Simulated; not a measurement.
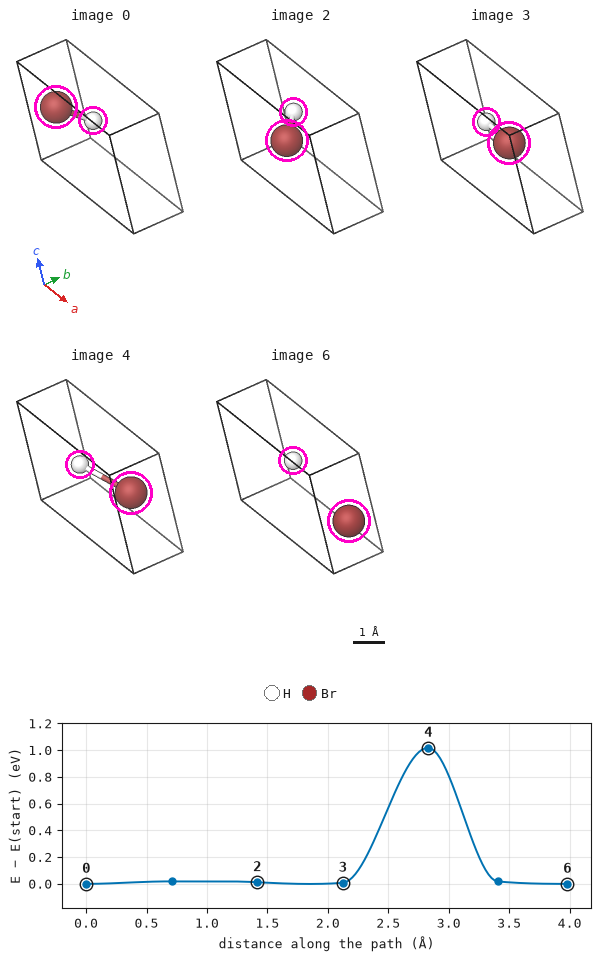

A search for the minimum-energy path of a 2-atom cell of HBr (set up in Fmmm) by the nudged elastic band. Images are numbered from 0 (start) to 6 (end). Style: ball-and-stick. Shown: the reduced simulation cell (origin moved), slightly off an axis. The atoms that move most are ringed. Lengths and directions refer to the drawn axes. Bonds to atoms that aren't drawn are left out.

These are results of DFT, LDA, PAW with the program's default frozen-core files, scalar-relativistic, not measurements.

The input:
```yaml
crystal:
  lattice:
    - [0.0, 2.82, 3.0315]
    - [2.7775, 0.0, 3.0315]
    - [2.7775, 2.82, 0.0]
  atoms:
    - { symbol: H, position: [0.0, 0.0, 0.0] }
    - { symbol: Br, position: [0.5, 0.5, 0.5] }
kpoints:
  mp_grid: { grid: [7, 7, 7] }
scf:
  occupations: { method: fermi_dirac, width: 0.02 }
hamiltonian:
  xc: lda
  pseudopotentials: { kind: paw }
output:
  forces: true
neb:
  images: 5
  f_tol: 0.05
  max_iterations: 40
  relax_end_points: true
  final_atoms:
    - { symbol: H, position: [0.0, 0.0, 0.0] }
    - { symbol: Br, position: [0.5, 0.5, 1.5] }
```

Command:
```bash
dft run input.yaml --threads 4 --pin off --max-ram 4096MiB --backend cpu --events-out ev --progress --plain --runs-dir out
```

Read off the barrier and say what moves.

Answer. The barrier is about 1.02 eV in both directions, with image 4 at the top; the ends have the same energy. The path has more than one stage, and so few images may leave a stage unresolved. The Br atom travels furthest, 3.96 Å from end to end, along +a, on a path that bends up to 0.51 Å away from the straight line. At the highest image its nearest neighbour (H) is 2.02 Å away, against 1.44 Å at the start, and the surrounding atoms stand up to 0.54 Å off the mean of their end positions. Breaking: Br–H (1.44 → 3.12 Å). The band converged in 15 iterations. The largest component of the band force went from 15 to 0.037 eV/Å. The climbing image converged on the top of the path.

The run took 2.1 min on 4 threads of Intel(R) Xeon(R) 6975P-C (Granite Rapids), on a shared host, peak memory 1 GiB.
